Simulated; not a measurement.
# Geometry relaxation of TiAl₂ (part 2 of 2)

The same run, continued: TiAl₂ (Cmmm, 6 atoms in the cell); DFT r2SCAN, scalar-relativistic, plane waves, PAW, no spin polarisation; cutoff 500 eV, 6×6×6 k-mesh, Gaussian smearing of 0.1 eV. The structure derives from an entry of the Crystallography Open Database.

Geometry of the input (Å; fractional positions):
```
1.9795  -6.0472  0.0000
1.9795  6.0472  0.0000
0.0000  0.0000  4.0315
Ti 0.6490  0.3510  0.0000
Ti 0.3510  0.6490  0.0000
Al 0.0000  0.0000  0.0000
Al 0.8240  0.1760  0.5000
Al 0.1760  0.8240  0.5000
Al 0.5000  0.5000  0.5000
```

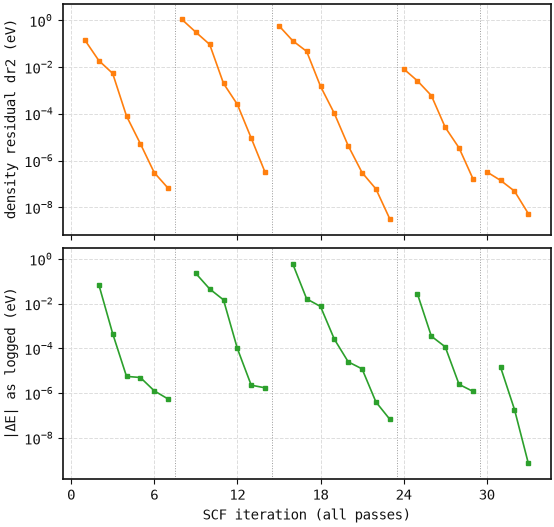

Fig. 1: Convergence of the self-consistent field: density residual dr2 and size of the energy change against the SCF iteration. The dotted lines part the SCF passes of the relaxation: geometry steps, rejected trials and re-solves on a re-selected basis. The 5 passes take 4 to 9 iterations each, 33 in all.

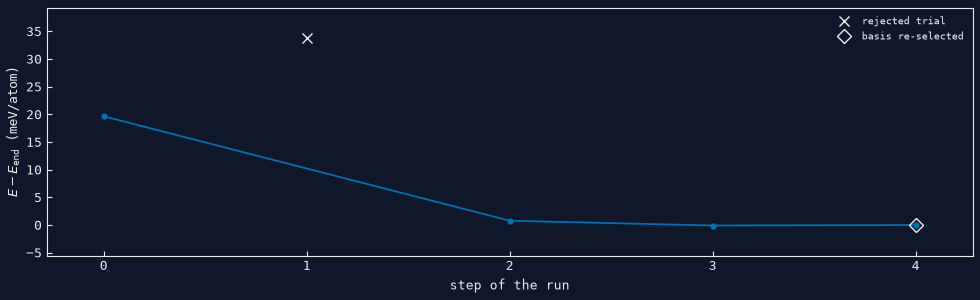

Fig. 2: Progress of the relaxation, step by step (the first geometry is step 0 here and step 1 in the log).

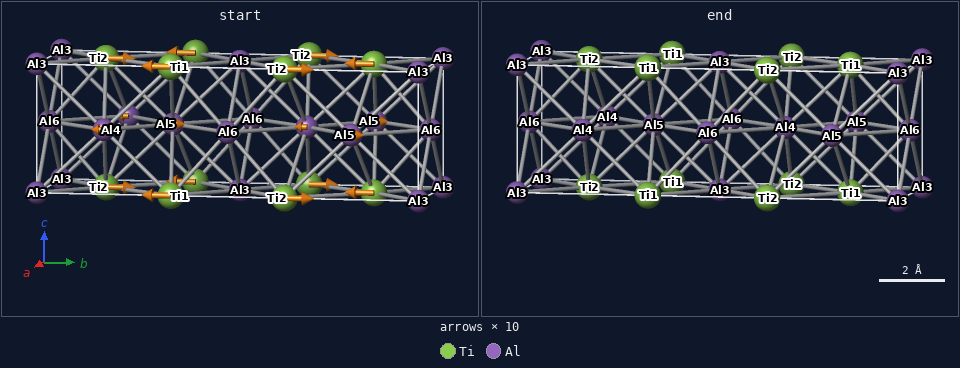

Fig. 3: Before (left) and after (right) the relaxation, at one scale (ball-and-stick view of the cell 2 times as large as that of the calculation, set on its symmetry axes, seen slightly off an axis). The orange arrows give the displacements (without the part carried along by the change of the cell), magnified 10 times. The largest moves relative to the cell, 0.094 Å, are those of Ti1 and Ti2. Largest moves by element: Ti 0.094 Å, Al 0.041 Å. The volume changes by −2.5 %, with a 3.959 → 3.904 Å (−1.4 %), b 12.094 → 12.067 Å (−0.2 %), c 4.032 → 3.995 Å (−0.9 %). Among the contacts that change: Ti1–Ti2 3.144 → 2.978 Å, Ti1–Al4 2.923 → 2.868 Å, Al4–Al6 2.907 → 2.855 Å, Ti1–Al6 2.704 → 2.752 Å. The space group stays Cmmm (No. 65). The energy falls by 19.7 meV per atom in 3 geometry steps. The largest force component goes from 0.95 to 0.027 eV/Å. Pressure: −1.78 GPa at the start and 0.25 GPa at the end. The line search rejected the trial step at point 1 (counted from 0) and went back. A last SCF at the same geometry on a re-selected plane-wave basis shifts the energy by +0.1 meV per atom. (Atoms are counted from 1 in the order of the input.)

```
basis re-selected at this cell: Δ(F+E_penalty+E_count) = +5.330e-4 eV, ΔP = -0.003 GPa vs the last step (what re-selecting the basis moved, of the pressure what is left beyond the Pulay correction that the steps carried, after the strain that the cell walked since its last selection, with what the two solves' SCF thresholds leave and, on support functions, any second-order correction that the steps lacked; it is no measure of the basis error at this ecutwfc). This SCF's stress stands 2.76e-1 GPa from its target on what of the cell is left free (relax.cell.stress_tol is 5.00e-1 GPa) and its largest allowed force component is 2.72e-2 eV/Å (relax.f_tol is 5.00e-2 eV/Å): within both
SCF converged after 4 iterations
Free energy (F): -7173.217812 eV
Harris-Foulkes:  -7173.217812 eV  (|F-HF|=5.51e-9)
Internal energy: -7173.203747 eV  (E = F + TS)
E sigma→0 (E₀):  -7173.210779 eV
Entropy (-TS):   -0.014064 eV (-2.344 meV/atom)
Fermi energy:    10.503150 eV
--- Per-component energies (eV) ---
  E_band       = -343.506466
  E_kinetic    = 643.117208
  E_local      = -2325.504162  (includes V_loc(G=0)·N_el)
  E_nonlocal   = 55.781045
  E_hartree    = 1015.013394
  E_xc         = -335.442575
  E_vxc        = -393.601975  (∫ρ·V_xc dr)
  E_paw        = -4007.919092  (= ΣΔE_a)
  E_vpaw       = -376.380363  (= ΣTr[D̂ρ^β])
  E_aug_tail   = 0.000182  (compensation charges beyond the density's cutoff)
  E_vtau       = 23.055239  (kinetic-family band-sum trace: ∫τ·v_τ [+ j·A + Jᵃ·Aᵃ] dr)
  E_ewald      = -2217.502400
  E_core_change = -0.747346  (= ΣΔE_core)
  E_smearing   = -0.014064  (= −TS)
  E_closure    = 0.000000  (closes the sum)
  Σ components = -7173.217812   (vs F -7173.217812, Δ=0.00e0)
--- Forces (eV/Å), atoms counted from 1 ---
  atom   1  Ti     0.00000000     0.02226564     0.00000000
  atom   2  Ti     0.00000000    -0.02226564     0.00000000
  atom   3  Al     0.00000000     0.00000000     0.00000000
  atom   4  Al     0.00000000    -0.02716518     0.00000000
  atom   5  Al     0.00000000     0.02716518     0.00000000
  atom   6  Al     0.00000000     0.00000000     0.00000000
  max |Σ_I F_I| component: 3.47e-18 eV/Å
--- Stress (GPa, compression-positive) ---
        0.260529       0.000000       0.000000
        0.000000       0.276432       0.000000
        0.000000       0.000000       0.209087
  P = ⅓ Tr σ = 0.2487 GPa (2.487 kbar)
--- Band table (eV; the first three rows and the last of 52) ---
  k-point 0: bands = ["-48.5778", "-48.5446", "-23.8993", "-23.8624", "-23.8390", "-23.8117", "-23.7029", "-23.6631", "-0.2287", "4.0417", "4.1292", "8.1736", "8.4197", "8.7120", "8.7259", "9.6576", "9.8569", "10.0456", "10.8984", "11.0606", "11.3230", "11.5827", "11.6815", "13.6783"]
  k-point 1: bands = ["-48.5776", "-48.5444", "-23.9046", "-23.8667", "-23.8384", "-23.8114", "-23.7026", "-23.6628", "0.0502", "4.1719", "4.3866", "6.3309", "8.5860", "8.7452", "8.8686", "9.5668", "9.8537", "10.4599", "10.7148", "10.8438", "11.2733", "11.7846", "12.4435", "13.7309"]
  k-point 2: bands = ["-48.5772", "-48.5441", "-23.9152", "-23.8751", "-23.8370", "-23.8106", "-23.7020", "-23.6622", "0.8517", "4.0276", "4.7831", "5.1097", "7.7752", "8.0715", "9.0493", "9.2547", "10.4612", "10.5231", "10.6685", "11.0800", "11.4027", "11.9493", "12.8333", "12.8821"]
  k-point 51: bands = ["-48.5762", "-48.5447", "-23.9183", "-23.8815", "-23.8194", "-23.8116", "-23.7004", "-23.6793", "2.3508", "3.0192", "3.3126", "5.2354", "8.1575", "8.3446", "8.3864", "9.5551", "10.6076", "11.4602", "11.5758", "11.9915", "12.1570", "12.2675", "12.2782", "12.9335"]
--- Relaxed structure (4 steps of the walk, 3 accepted, 1 SCFs on fresh bases) ---
  F+E_penalty+E_count = -7173.21781165 eV   max|allowed force component| = 2.717e-2 eV/Å   (the final SCF, on the basis selected at the relaxed cell)
  cell:  # Å, volume = 94.1014 Å³
    - [1.9519497808658492, -6.033524070174981, 2.8563287054139693e-34]
    - [1.9519497808658492, 6.033524070174981, -2.8563287054139693e-34]
    - [0.0, -1.9042348815776587e-34, 3.995088521913416]
  atoms:
    - { symbol: Ti, position: [0.6568216060474505, 0.34317839395254945, -5.345529420184391e-51] }
    - { symbol: Ti, position: [0.34317839395254945, 0.6568216060474505, 5.345529420184391e-51] }
    - { symbol: Al, position: [-7.171597912987836e-20, 7.171597912987877e-20, 1.1591269220898192e-69] }
    - { symbol: Al, position: [0.8273795022581469, 0.1726204977418529, 0.5] }
    - { symbol: Al, position: [0.1726204977418529, 0.8273795022581469, 0.5] }
    - { symbol: Al, position: [0.5, 0.5, 0.5] }
```

## Trajectory as extended XYZ (Å, eV, eV/Å), 5 frames, from step=1 to step=5
```
6
Lattice="1.9795 -6.0472 0.0000 1.9795 6.0472 0.0000 0.0000 0.0000 4.0315" Properties=species:S:1:pos:R:3:forces:R:3 step=1 energy=-7173.09994 pressure_GPa=-1.78
Ti    1.9795   -1.8021    0.0000    0.0000  -0.9505   0.0000
Ti    1.9795    1.8021    0.0000    0.0000   0.9505   0.0000
Al    0.0000    0.0000    0.0000    0.0000   0.0000   0.0000
Al    1.9795   -3.9186    2.0158    0.0000  -0.2251   0.0000
Al    1.9795    3.9186    2.0158    0.0000   0.2251   0.0000
Al    1.9795    0.0000    2.0158    0.0000   0.0000   0.0000
6
Lattice="1.9394 -5.9159 0.0000 1.9394 5.9159 0.0000 0.0000 0.0000 3.9464" Properties=species:S:1:pos:R:3:forces:R:3 step=2 energy=-7173.01457 pressure_GPa=5.51 accepted=F
Ti    1.9394   -1.9533    0.0000    0.0000   1.5114   0.0000
Ti    1.9394    1.9533    0.0000    0.0000  -1.5114   0.0000
Al    0.0000    0.0000    0.0000    0.0000   0.0000   0.0000
Al    1.9394   -3.8812    1.9732    0.0000  -0.2236   0.0000
Al    1.9394    3.8812    1.9732    0.0000   0.2236   0.0000
Al    1.9394    0.0000    1.9732    0.0000   0.0000   0.0000
6
Lattice="1.9581 -6.0399 0.0000 1.9581 6.0399 0.0000 0.0000 0.0000 3.9939" Properties=species:S:1:pos:R:3:forces:R:3 step=3 energy=-7173.21314 pressure_GPa=-0.09
Ti    1.9581   -1.8747    0.0000    0.0000  -0.1851   0.0000
Ti    1.9581    1.8747    0.0000    0.0000   0.1851   0.0000
Al    0.0000    0.0000    0.0000    0.0000   0.0000   0.0000
Al    1.9581   -3.9410    1.9969    0.0000  -0.1162   0.0000
Al    1.9581    3.9410    1.9969    0.0000   0.1162   0.0000
Al    1.9581    0.0000    1.9969    0.0000   0.0000   0.0000
6
Lattice="1.9520 -6.0335 0.0000 1.9520 6.0335 0.0000 0.0000 0.0000 3.9951" Properties=species:S:1:pos:R:3:forces:R:3 step=4 energy=-7173.21835 pressure_GPa=0.25
Ti    1.9520   -1.8924    0.0000    0.0000   0.0224   0.0000
Ti    1.9520    1.8924    0.0000    0.0000  -0.0224   0.0000
Al    0.0000    0.0000    0.0000    0.0000   0.0000   0.0000
Al    1.9520   -3.9505    1.9975    0.0000  -0.0273   0.0000
Al    1.9520    3.9505    1.9975    0.0000   0.0273   0.0000
Al    1.9520    0.0000    1.9975    0.0000   0.0000   0.0000
6
Lattice="1.9520 -6.0335 0.0000 1.9520 6.0335 0.0000 0.0000 0.0000 3.9951" Properties=species:S:1:pos:R:3:forces:R:3 step=5 energy=-7173.21781 pressure_GPa=0.25
Ti    1.9520   -1.8924    0.0000    0.0000   0.0223   0.0000
Ti    1.9520    1.8924    0.0000    0.0000  -0.0223   0.0000
Al    0.0000    0.0000    0.0000    0.0000   0.0000   0.0000
Al    1.9520   -3.9505    1.9975    0.0000  -0.0272   0.0000
Al    1.9520    3.9505    1.9975    0.0000   0.0272   0.0000
Al    1.9520    0.0000    1.9975    0.0000   0.0000   0.0000
```

## Key numbers

```csv
quantity,value
outcome,converged
space group (tolerance 0.01 Å),Cmmm (65)
electrons treated,36
free energy,−7173.2178 eV
Fermi energy,10.503 eV
gap on the k-point mesh,none (metallic)
pressure,0.25 GPa
final volume,94.10 Å³
largest force (length of the vector) at the end,0.027 eV/Å
final cell,"a = 6.341 Å, b = 6.341 Å, c = 3.995 Å, α = 90.00°, β = 90.00°, γ = 144.15°"
wall time,85 s
peak memory,0.74 GiB
```
